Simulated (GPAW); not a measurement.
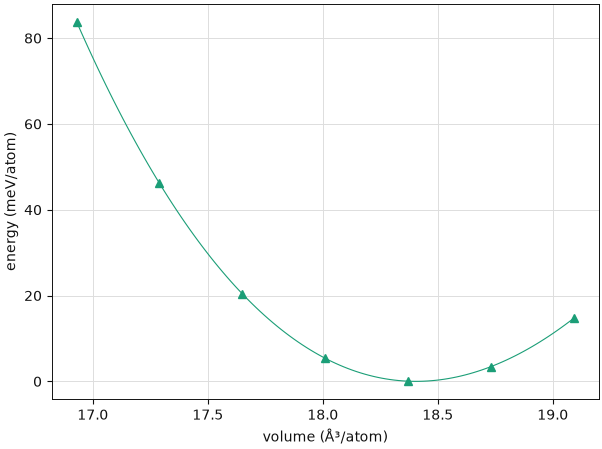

The plot gives the computed energy against volume.

Calculation (GPAW 26.7.0): PAW DFT in plane waves, on a grid or in atomic orbitals, no spin polarisation; energies at scaled volumes of the given cell, shape and fractions fixed, counted from the fit's minimum, third-order Birch-Murnaghan fit. Level: optB88-vdW.

### For which of these solids was it computed?
A. ScF₃, Pm-3m (No. 221)
B. BAs, F-43m (No. 216)
C. Ta, Im-3m (No. 229)

C, Ta: energy from 0.07 meV/atom to 83.78 meV/atom, V0 18.41 Å³/atom, B0 196 GPa. The others give: BAs, energy from 0.53 meV/atom to 51.09 meV/atom, V0 14.04 Å³/atom, B0 129 GPa; ScF₃, energy from 0.26 meV/atom to 39.57 meV/atom, V0 16.57 Å³/atom, B0 92.9 GPa.

Run times: 3 timed runs behind this (optB88-vdW equation of state) took 41 s to 4 min of wall time each, on one thread of various Arm Neoverse and Intel Xeon processors. The hosts were shared, so the times are rough.
